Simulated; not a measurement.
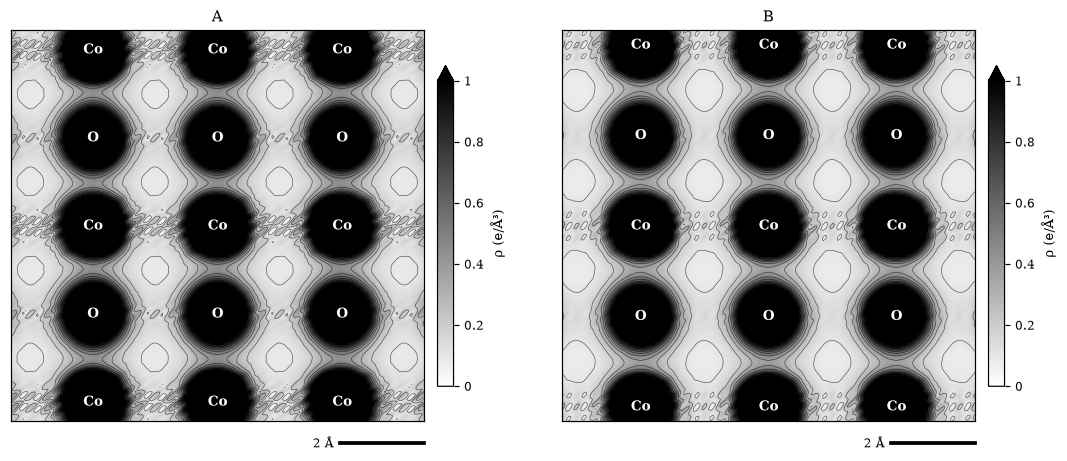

CoO. The valence charge density (pseudo) of two cells that differ in size, on the (101̄) plane of each (indices in the axes of the calculation cell), at one length scale and on one colour scale: B has 10.1 Å³ an atom and A 9.3.

All numbers below come from Kohn-Sham DFT of a periodic cell, PBE, NC with PseudoDojo standard.

The density is the valence pseudo-density of a pseudopotential calculation; it isn't the true density close to the nuclei.

> What changes from the larger cell to the smaller?

From the larger cell to the smaller, Co–O goes from 2.16 to 2.10 Å, and the density at its midpoint from 0.39 to 0.44 e/Å³; the pressure goes from −8 to 6 GPa.

Of two timed runs behind this (PBE single point; inputs of 2 atoms), the shorter took 8.2 s of wall time and the longer 8.8 s, on 2 threads of Arm Neoverse V1. The hosts were shared, and the program was a development build.
